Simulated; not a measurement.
# In (Im-3m): a series of runs

The runs below take In through single point, with PBE.

All numbers are computed with an electronic-structure code; they aren't measurements. Logs are shortened: lines on timing, memory, paths and dates and some standing lists are left out, and cuts for length are marked.

### Step 1. The crystal as given

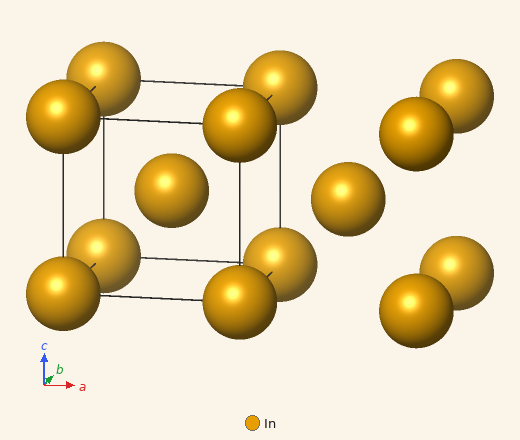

The structure, seen slightly off an axis (indium amber).

This isn't the form of In at room conditions, which is tetragonal.

### Step 2. Single point, PBE

input.yaml reads:

```yaml
crystal:
  lattice:
    - [-1.88252524, 1.88252524, 1.88252524]
    - [1.88252524, -1.88252524, 1.88252524]
    - [1.88252524, 1.88252524, -1.88252524]
  atoms:
    - { symbol: In, position: [0.0, 0.0, 0.0] }
hamiltonian:
  xc: pbe
  pseudopotentials: { kind: paw }
kpoints:
  mp_grid: { grid: [10, 10, 10] }
scf:
  occupations: { method: gaussian, width: 0.027 }
output:
  forces: true
  stress: true
  eigenvalues: true
```

Potentials or basis: built-in PAW.

On the command line:

```console
$ dft run input.yaml --threads 2 --pin off --max-ram 5632MiB --backend cpu --events-out ev --progress --plain --runs-dir out
```

Log:

```text
Warning: RAYON_NUM_THREADS=2 ignored (pool sized by the plan → 2); use --threads N
Engine: dft, aarch64-unknown-linux-gnu
Pseudopotentials: kind: paw
Pseudopotential: In, paw, valence charge 13, recommended cutoff 420 eV (normal), In.paw
Functional definition: PBE
  parameter kappa = 0.804
  parameter beta = 0.06672455060314922
  exchange = pbe_x(kappa = kappa, mu = beta*pi^2/3)
  correlation = pbe_c(beta = beta)
Crystal: 1 atoms, lattice volume = 26.686 Å³
Basis set: ecut = 420 eV, 531 PW (Γ), exchange–correlation on 48×48×48 points (8 copies of the dense FFT grid, shifted against one another)
Bands: 11, of which v1, the nominal top of the filled ones, is band 7 counted from 1 (6 counted from 0)
Symmetry: 48 space group operations
Space group: Im-3m (ITA 229), of the structure as read, at distance tolerance 3.0e-5 Å
k-points: 47 of 1000
Non-local potential: In, projectors of the file, l = 0: 2, l = 1: 2, l = 2: 2, l = 3: 2
PAW form: soft (Blöchl's): semilocal exchange-correlation on the pseudo side does not see the compensation charge
PAW one-centre angular grid: In, 590 points (default); XC on 64 Gauss nodes
Initial density: superposition of atomic densities (neutral atoms: chi_scale 0, normalization atom), corrected by the library's trained network
Initial wavefunctions: pseudopotential atomic-orbital guess
Functional: x = pbe(κ = 0.804, μ = 0.2195149727645171), c = pbe(β = 0.06672455060314922)
SCF iter   1: F=—  HF=-5597.834118 eV  |F-HF|=—  |Δ(HF+E_count)|=         —  Δρ=7.45e-4  dr2=8.83e-5  ethr=1.77e-3  ⟨swp⟩=6.0  Hψ=3118  notcnv=0
preconditioner: auto → none  [insulator: Δε(μ)=0.030 eV  Ē_g=19.751 eV  σ=0.027 eV  W_gap=0.51  n_scr=12 (ndim 8)  ℏωp=25.9 eV  f_vac=0.000  D(μ)=2.86/eV (n_scr^D=42)  ε∞_Penn≈2.7]
SCF iter   2: F=—  HF=-5597.833665 eV  |F-HF|=—  |Δ(HF+E_count)|=   4.53e-4  Δρ=3.07e-4  dr2=1.57e-5  ethr=6.79e-7  ⟨swp⟩=2.3  Hψ=1253  notcnv=0
SCF iter   3: F=—  HF=-5597.833684 eV  |F-HF|=—  |Δ(HF+E_count)|=   1.90e-5  Δρ=2.30e-4  dr2=8.84e-6  ethr=1.21e-7  ⟨swp⟩=2.0  Hψ=797  notcnv=0  defer=2
SCF iter   4: F=—  HF=-5597.833680 eV  |F-HF|=—  |Δ(HF+E_count)|=   4.00e-6  Δρ=8.57e-5  dr2=1.15e-6  ethr=6.80e-8  ⟨swp⟩=2.3  Hψ=753  notcnv=0  defer=2
iter 5 did not close the SCF: its close was put off for the readings that it lacked (scf_convergence_deferred on its scf_iter line)
SCF iter   5: F=-5597.833680 eV  HF=-5597.833680 eV  |F-HF|=3.33e-10  |Δ(HF+E_count)|=   4.47e-7  Δρ=2.84e-6  dr2=7.72e-10  ethr=8.86e-9  ⟨swp⟩=2.0  Hψ=745  notcnv=0  defer=2
SCF iter   6: F=-5597.833680 eV  HF=-5597.833680 eV  |F-HF|=7.00e-11  |Δ(HF+E_count)|=  6.40e-10  Δρ=7.59e-7  dr2=6.91e-11  ethr=5.94e-12  ⟨swp⟩=3.1  Hψ=1869  notcnv=0
SCF 1 converged in 6 iterations: F = -5597.833680 eV  dr2 = 6.91e-11
SCF converged after 6 iterations
Free energy (F): -5597.833680 eV
Harris-Foulkes:  -5597.833680 eV  (|F-HF|=7.00e-11)
Internal energy: -5597.832638 eV  (E = F + TS)
E sigma→0 (E₀):  -5597.833159 eV
Entropy (-TS):   -0.001042 eV (-1.042 meV/atom)
Fermi energy:    9.940575 eV
--- Per-component energies (eV) ---
  E_band       = -26.712658
  E_kinetic    = 241.171615
  E_local      = -1086.622209  (includes V_loc(G=0)·N_el)
  E_nonlocal   = 366.015160
  E_hartree    = 425.665688
  E_xc         = -216.033754
  E_vxc        = -100.003675  (∫ρ·V_xc dr)
  E_paw        = -4151.920034  (= ΣΔE_a)
  E_vpaw       = -298.605248  (= ΣTr[D̂ρ^β])
  E_aug_tail   = 0.000026  (compensation charges beyond the density's cutoff)
  E_ewald      = -1176.109129
  E_smearing   = -0.001042  (= −TS)
  E_closure    = 0.000000  (closes the sum)
  Σ components = -5597.833680   (vs F -5597.833680, Δ=0.00e0)
--- Forces (eV/Å), atoms counted from 1 ---
  atom   1  In     0.00000000     0.00000000     0.00000000
  max |Σ_I F_I| component: 7.40e-32 eV/Å
--- Stress (GPa, compression-positive) ---
        1.532095      -0.000000      -0.000000
        0.000000       1.532095       0.000000
       -0.000000      -0.000000       1.532095
  P = ⅓ Tr σ = 1.5321 GPa (15.321 kbar)
--- Band table (eV; the first three rows and the last of 47) ---
  k-point 0: bands = ["-4.6777", "-4.6777", "-4.6777", "-4.4135", "-4.4135", "0.5808", "20.8868", "20.8868", "20.8868", "22.9171", "22.9171"]
  k-point 1: bands = ["-4.6879", "-4.6685", "-4.6386", "-4.4242", "-4.4139", "0.8093", "18.8101", "19.9109", "20.3588", "21.8755", "22.1894"]
  k-point 2: bands = ["-4.7144", "-4.6552", "-4.5343", "-4.4449", "-4.4148", "1.5027", "15.3488", "18.3301", "19.2009", "21.0427", "21.2409"]
  k-point 46: bands = ["-4.7783", "-4.7783", "-4.2893", "-4.2893", "-4.2893", "10.8821", "11.2505", "11.2505", "11.2505", "15.2270", "15.2270"]
```

Wall time 0.9 s (2 threads of Arm Neoverse N1, shared host); peak memory 0.27 GiB.

Results:

* Free energy: -5597.8337 eV
* Pressure: 1.5 GPa
* Band gap on the k mesh: none (metal or under the smearing width)

### Step 3. Single point, PBE

input.yaml: that of step 2 with these lines changed.

```diff
@@ -13,3 +13,3 @@
 scf:
-  occupations: { method: gaussian, width: 0.027 }
+  occupations: { method: gaussian, width: 0.028 }
 output:
```

Potentials or basis: built-in PAW.

On the command line:

```console
$ dft run input.yaml --threads 2 --pin off --max-ram 5632MiB --backend cpu --events-out ev --progress --plain --runs-dir out
```

Run time: 0.89 s. Hardware: 2 threads of Arm Neoverse N1, shared host; peak memory 0.27 GiB.

Results (log left out):

* Free energy: -5597.8337 eV
* Pressure: 1.5 GPa
* Band gap on the k mesh: none (metal or under the smearing width)

Levels at points of the mesh, in eV from the Fermi level:
```
              k point  band 2  band 3  band 4  band 5  band 6  band 7  band 8  band 9  band 10  band 11
   (0.00, 0.00, 0.00)  -14.62  -14.62  -14.35  -14.35   -9.36   10.95   10.95   10.95    12.98    12.98
  (0.00, 0.00, -0.50)  -14.65  -14.37  -14.36  -14.19   -3.87   -3.06    5.88    7.31    10.04    10.07
(-0.50, -0.50, -0.50)  -14.72  -14.23  -14.23  -14.23    0.94    1.31    1.31    1.31     5.29     5.29
```
